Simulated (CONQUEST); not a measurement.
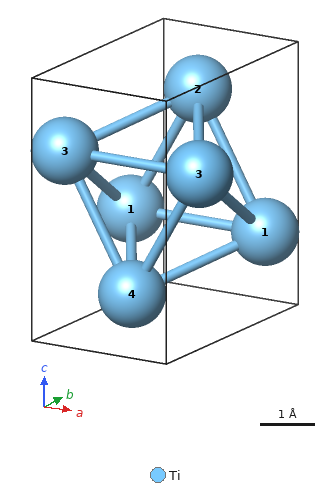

Fig. 1: The structure (ball-and-stick view of the cell of the calculation, seen at an oblique angle; atoms are numbered from 1 in the order of the input). Near neighbours in the crystal (not all of them lie inside the picture): Ti has 12 Ti at 2.89 to 2.95 Å.

**Ti: density-of-states run**

Ti (P6₃/mmc, 4 atoms in the cell), computed with Kohn-Sham DFT of a periodic cell, revPBE, PseudoDojo NC PBE, no spin polarisation (CONQUEST 1.3).

The structure derives from an entry of the Crystallography Open Database.

**Input file**
```
IO.Title Ti
IO.Coordinates coords.dat
IO.FractionalAtomicCoords T
IO.Iprint 2
IO.Iprint_init 1
General.NumberOfSpecies 1
General.PseudopotentialType hamann
General.DistanceUnits A
General.FunctionalType 102
General.DifferentFunctional T
AtomMove.TypeOfRun static
AtomMove.FullStress T
Grid.GridCutoff 100
DM.SolutionMethod diagon
Diag.MPMesh T
Diag.GammaCentred T
Diag.MPMeshX 4
Diag.MPMeshY 3
Diag.MPMeshZ 3
Diag.kT 0.00734986
minE.SCTolerance 1e-6
Diag.SmearingType 1
Diag.MPOrder 1
SC.MaxIters 100
IO.AtomChargeOutput T
SC.MaxPulay 2
General.NeutralAtom F
IO.writeDOS T
IO.write_proj_DOS T
IO.DumpChargeDensity T
IO.DumpTotPot T
%block ChemicalSpeciesLabel
1 47.880 Ti
%endblock
```

Run on 1 thread of AMD EPYC (Zen 5), 176 GiB of memory available, shared host.

Launch command:
```bash
Conquest, then PostProcessCQ with the Process lines added to Conquest_input
```

**Log**
```
Simulation cell dimensions:     2.9500 A  x     4.6800 A  x     5.1095 A

      Atomic coordinates (A )
         Atom         X         Y         Z  Species
            1    0.0000    6.6329    3.2185        1
            2    2.7873    6.6329    8.0464        1
            3    0.0000    2.2110    6.4371        1
            4    2.7873    2.2110    1.6093        1

         Monkhorst-Pack mesh:   4 x   3 x   3 gamma-centred
        This calculation includes non-local pseudopotentials,
         with a maximum core radius of      8.22691935

    Job title: Ti
    Job to be run: static calculation

    Ground state search:
      Support functions represented with PAO basis
      1:1 PAO to SF mapping
      Non-spin-polarised electrons
      Solving for the K matrix using diagonalisation
      Using order  1 Methfessel-Paxton smearing

    Integration grid size:     32 x   40 x   48

    Integration grid spacing:  0.092 A  x 0.117 A  x 0.106 A

    Number of species:  1
    --------------------------------------------------------
    |   #  mass (au)  Charge (e)  SF Rad (A )  NSF  Label  |
    --------------------------------------------------------
    |   1     47.880      12.000        4.563   16  Ti     |
    --------------------------------------------------------
          SCF tolerance:                 0.00000100
          SCF iterations:               100

    The functional used will be GGA revPBE98

           radial cut-off to be used is taken to be max PAO cut-off radius for this species:    8.226919

           greatest ang. mom. for making density from PAOs:  2
    Minimum blocs/proc is      960. Maximum blocs/proc is      960

         edge lengths of orthorhombic supercell:    5.574692    8.843918    9.655650 a.u.

         set_ewald: cartesian components of real-cell primitive translations vectors:

         vector no:  1:    5.574692    0.000000    0.000000
         vector no:  2:    0.000000    8.843918    0.000000
         vector no:  3:    0.000000    0.000000    9.655650

         volume of real-space cell:         476.044020

         const_zeta_0:  0.142859067326E+01 const_zeta_1:  0.285718134653E+01
         const_phi_0:  0.519475433473E+01 const_phi_1:  0.519475433473E+01
         total charge:  0.480000000000E+02 mean-square charge:  0.144000000000E+03
         mean number density:  0.840258428055E-02 mean interparticle distance:  0.305140254752E+01

         cartesian components of reciprocal-space primitive vectors:

         basis vector no:  1:    1.127091    0.000000    0.000000
         basis vector no:  2:    0.000000    0.710453    0.000000
         basis vector no:  3:    0.000000    0.000000    0.650726

         radius of sphere inscribed in real-space cell:    2.787346

         no. of atoms in cell:    4

         lower bound on inter-particle separation:    2.787346

         run_mode:  0
 Ewald gamma:  0.817972043022E-01
 Ewald real_space cutoff distance:  0.181633429837E+02
 Ewald recip-space cutoff wavevector:  0.297142135370E+01

         set_ewald: Ewald Gaussian self-energy: -0.929430194390E+02 Ewald net-charge energy: -0.929430194390E+02

         integer limits for recip-space covering set:    2    4    4

         nos of partitions in cell edges:    1    2    2

         partition cell vectors:

         partition cell vector no:    1       5.574692    0.000000    0.000000
         partition cell vector no:    2       0.000000    4.421959    0.000000
         partition cell vector no:    3       0.000000    0.000000    4.827825

         diameter of sphere circumscribed round partition cell:    8.598768

        +++ ng_cover:      1080
        +++ ncoverx, y, z:       9      12      10
        +++ nspanlx, y, z:       4       5       4
        +++ nx_origin, y, z:       1       1       1
    set_atom_dens: In set_atomic_density, electrons :      48.000000000000
 matrix_size & matrix_size_padH =           64          64

         ++++++ Ewald real-space energy:  0.164383657336E+02

         Ewald total energy: -0.169082077921E+03
    new_SC_potl: Starting.  Tolerance:  0.10000E-05

    PulayMixSC: Starting Pulay mixing, A_up =  0.500 A_dn =  0.500
    PulayMixSC: Spin non-polarised calculation.
          Harris-Foulkes Energy            :      -237.456634177363640 Ha
          GroundState Energy (kT --> 0)    :      -237.456483475326849 Ha
          Free Energy (E-TS)               :      -237.456408124308467 Ha
          DFT Total Energy                 :      -237.411267800576695 Ha
          Total number of electrons        :        48.000000000001592
    PulayMixSC: Pulay iteration     1 residual:              0.24136E-02
          Harris-Foulkes Energy            :      -237.434427238026558 Ha
          GroundState Energy (kT --> 0)    :      -237.434516751467811 Ha
          Free Energy (E-TS)               :      -237.434561508188409 Ha
          DFT Total Energy                 :      -237.434433721447931 Ha
          Total number of electrons        :        48.000035068312478
    PulayMixSC: Pulay iteration     2 residual:              0.51490E-03
          Harris-Foulkes Energy            :      -237.434471970541608 Ha
          GroundState Energy (kT --> 0)    :      -237.434550534872045 Ha
          Free Energy (E-TS)               :      -237.434589817037249 Ha
          DFT Total Energy                 :      -237.434497186196893 Ha
          Total number of electrons        :        48.000050957098722
    PulayMixSC: Pulay iteration     3 residual:              0.24710E-03
          Harris-Foulkes Energy            :      -237.434502441498182 Ha
          GroundState Energy (kT --> 0)    :      -237.434579399596373 Ha
          Free Energy (E-TS)               :      -237.434617878645497 Ha
          DFT Total Energy                 :      -237.434502145868294 Ha
          Total number of electrons        :        48.000066549689109
    PulayMixSC: Pulay iteration     4 residual:              0.27149E-04
          Harris-Foulkes Energy            :      -237.434502798368499 Ha
          GroundState Energy (kT --> 0)    :      -237.434578165764435 Ha
          Free Energy (E-TS)               :      -237.434615849462432 Ha
          DFT Total Energy                 :      -237.434502701014821 Ha
          Total number of electrons        :        48.000067206895636
    PulayMixSC: Pulay iteration     5 residual:              0.70714E-05
          Harris-Foulkes Energy            :      -237.434504426269086 Ha
          GroundState Energy (kT --> 0)    :      -237.434579645780303 Ha
          Free Energy (E-TS)               :      -237.434617255535898 Ha
          DFT Total Energy                 :      -237.434504413968909 Ha
          Total number of electrons        :        48.000065889637924
    PulayMixSC: Pulay iteration     6 residual:              0.22546E-05
          Harris-Foulkes Energy            :      -237.434504922928738 Ha
          GroundState Energy (kT --> 0)    :      -237.434580105757277 Ha
          Free Energy (E-TS)               :      -237.434617697171575 Ha
          DFT Total Energy                 :      -237.434504922885594 Ha
          Total number of electrons        :        48.000066065878244
    PulayMixSC: Pulay iteration     7 residual:              0.92882E-06
    PulayMixSC: Reached SCF tolerance of  0.92882E-06 after      7 iterations
      | Number of electrons      =        48.000066
      |* band energy as 2Tr[K.H] =       -97.819142561246807 Ha
      |  ion-ion energy          =      -169.082077920720280 Ha
      |  Ha correction           =       -49.033496002870734 Ha
      |  XC correction           =         4.011124622165819 Ha
      | GS Energy with kT -> 0   =      -237.434580105757277 Ha
      | Free Energy as E-TS      =      -237.434617697171575 Ha
      |* Harris-Foulkes energy   =      -237.434504922928738 Ha
      |* DFT total energy        =      -237.434504922885594 Ha
      |  estimated accuracy      =        -0.000000000043144 Ha
    get_E_and_F: Change in energy during last step of electronic optimisation: -0.49666E-06

    BIBLIOGRAPHY: Please consider citing the following references in the conquest.bib file

    CONQUEST:         Bowler2002pt, Miyazaki2004, Nakata2020
    Basis:            Bowler2019
    DM:               Bowler:2006xr
    Pseudopotentials: Hamann2013, Bowler2019
    XC functional:    Zhang1998

    Warnings written to file Conquest_warnings; please check
```

**File coords.dat**
```
    2.9500000000     0.0000000000     0.0000000000
    0.0000000000     4.6800000000     0.0000000000
    0.0000000000     0.0000000000     5.1095498820
4
  0.0000000000   0.7500000000   0.3333333330 1 T T T
  0.5000000000   0.7500000000   0.8333333330 1 T T T
  0.0000000000   0.2500000000   0.6666666670 1 T T T
  0.5000000000   0.2500000000   0.1666666670 1 T T T
```

**File PostProcessCQ.log**
```
CONQUEST charge density conversion and STM image simulation

D. R. Bowler (UCL) and A. Nakata (NIMS)

  Creating projected density of states (pDOS); also generating DOS

  Calculating density of states (DOS)
    Reading k-points from eigenvalues file, not setting from input file
    Fermi level:     -1.06046 Ha   (=   -28.857 eV)
  Reading bands between   -0.100E+13Ha and    0.100E+13Ha
  Bands     1 to    64 were written out by CONQUEST
  DOS lower limit set by user:     -1.86050 Ha
  DOS upper limit set by user:     -0.56050 Ha
  Sigma set by user:     0.005000 Ha
  Dividing DOS into   401 bins of width     0.003350 Ha
 iDOS_low is    16.000000012800079
  DOS between      -1.881 Ha and Ef integrates to       16.000 electrons
  DOS between      -1.881 Ha and      -0.540 Ha integrates to       58.642 electrons

  Calculating projected density of states (DOS)
    Resolving in l
    Producing pDOS for all atoms in cell
  Opening block file: hilbert_make_blk.dat
  Original run on        1 processors
  Results of integrating pDOS between      -1.881 and      -0.540 Ha (electrons per atom).
       Atom       Total        l=0        l=1        l=2
          1       4.000      0.883      0.020      3.097
          2       4.000      0.883      0.020      3.097
          3       4.000      0.883      0.020      3.097
          4       4.000      0.883      0.020      3.097
  Integrated pDOS:      16.000 electrons
```

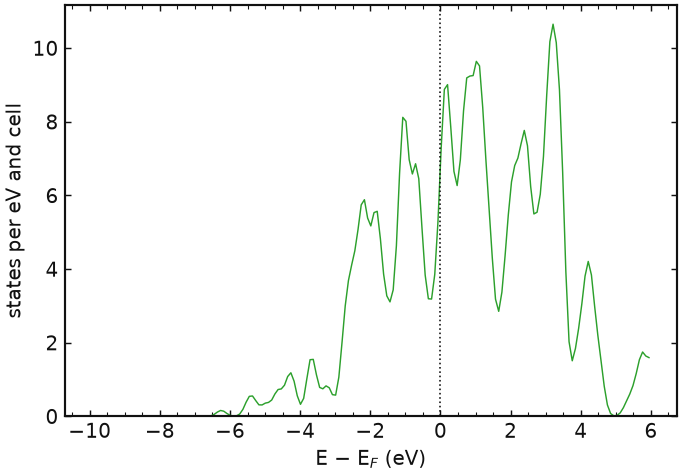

Fig. 2: Density of states from the levels on the mesh of the run, whose fine structure reflects that mesh, with energies from the Fermi level of the run. At the top of the window the curve may fall because the computed bands end.

**Key numbers**

| quantity | value |
| --- | --- |
| outcome | converged |
| space group (tolerance 0.01 Å) | P6₃/mmc (194) |
| electrons treated | 48 |
| free energy | −6460.9251 eV |
| Fermi energy of the self-consistent step | −28.857 eV |
| gap on the k-point mesh | none (metallic) |
| wall time | 27 s |
| peak memory | 0.68 GiB |

**Remarks**

Settings noted for this run: SC.MaxPulay set to 2; General.NeutralAtom set to F. The settings depart from the standard set-up of this series, which can bear on the numbers. Further notes kept with the run: read_and_write: Functional in input file differs to pseudopotential but proceeding: 102 101. Points of doubt noted for this run: output prints bohr positions as angstrom; potential of other functional; small atomic basis.
